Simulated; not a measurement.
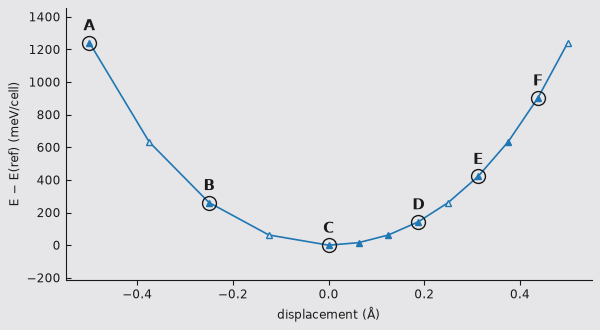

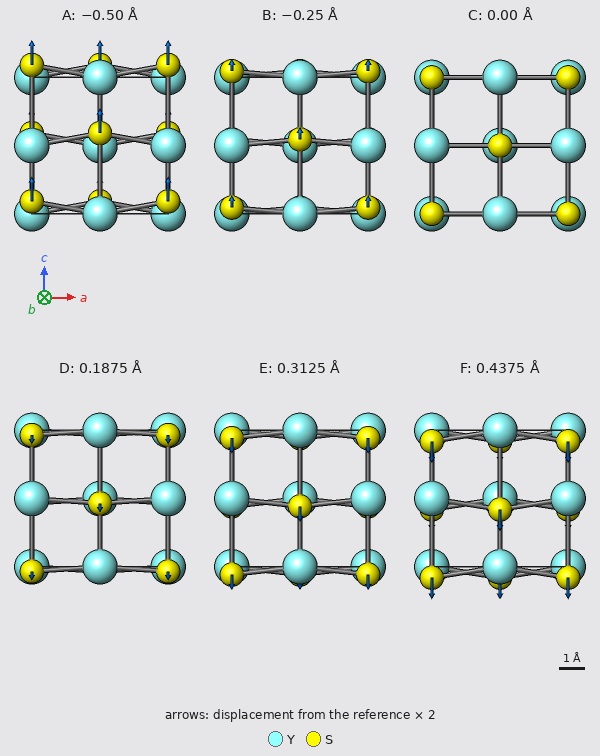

Energy scan for crystalline YS (Fm-3m), in which the whole S sublattice is shifted rigidly, towards the nearest copy of atom 1 (Y) at 2.744 Å, all else fixed. The lettered frames are marked on the plot. Hollow markers are points alike by symmetry, not computed again. The picture is a ball-and-stick view of the conventional cell (4 times the calculation's cell), seen along the b axis. Blue arrows: displacements from the reference. Lengths and directions refer to the drawn axes.

Computed with DFT r2SCAN, scalar-relativistic, plane waves, PAW. Set-up: plane-wave cutoff 500 eV; k-point mesh 16 × 16 × 16; occupations gaussian; smearing width 0.15 eV; no spin polarisation. Energies (free energies at the smearing named) are counted from the cell as listed in its source, which wasn't relaxed.

What does the scan show?

Of the computed points the lowest is at the displacement 0.00 Å, 0 meV/cell. The curvature at zero is about 8 eV/Å² per cell. The well is symmetric. At the highest point the shortest interatomic distance is 2.24 Å, against 2.74 Å in the reference. The distortion takes the space group from Fm-3m to I4mm.

Cost: 9 of the runs behind this (r2SCAN single point; inputs of 2 atoms) took 10 to 38 s of wall time each (median 36 s), on one thread of Arm Neoverse V1. Launch command: `dft run input.yaml --threads 1 --pin off --max-ram 2560MiB --backend cpu --events-out ev --progress --plain --runs-dir out`. The hosts were shared with other jobs. The program was a development build.
